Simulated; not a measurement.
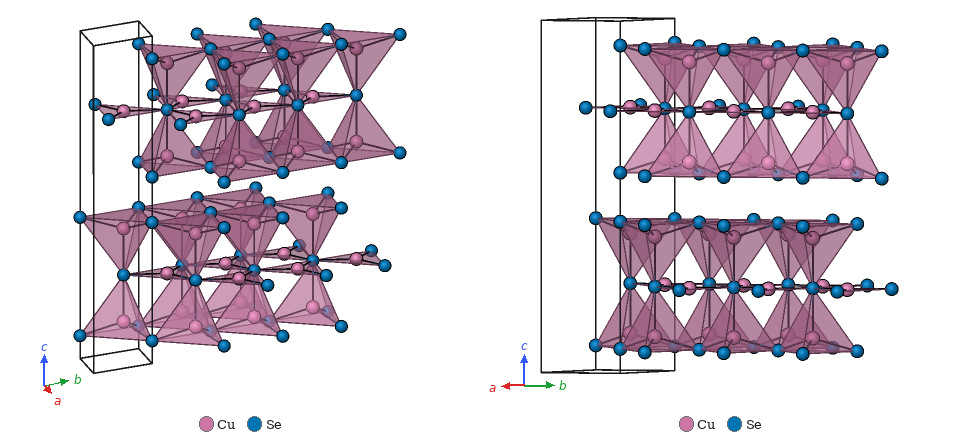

Polyhedra are drawn about Cu (bonds: Cu–Se below 2.8 Å); other atoms are plain spheres. Two views of the same piece.

CuSe (space group P6_3/mmc, No. 194): the end point of a relaxation with DFT PBE, scalar-relativistic, plane waves, PAW.

Sharing among the drawn polyhedra:

```json
{"site": "Cu(2d)", "polyhedron": "CuSe3 triangle", "corner-sharing neighbours": "12", "edge-sharing": "0", "face-sharing": "0", "bond (Å)": "2.32"}
{"site": "Cu(4f)", "polyhedron": "CuSe4 tetrahedron", "corner-sharing neighbours": "10", "edge-sharing": "0", "face-sharing": "0", "bond (Å)": "2.42–2.50"}
```

They form layers of corner-sharing tetrahedra and triangles parallel to (001).

The PBE cell relaxation behind this (12 atoms in its input) took 1.8 min on 4 threads (processor not recorded). The program was a development build.
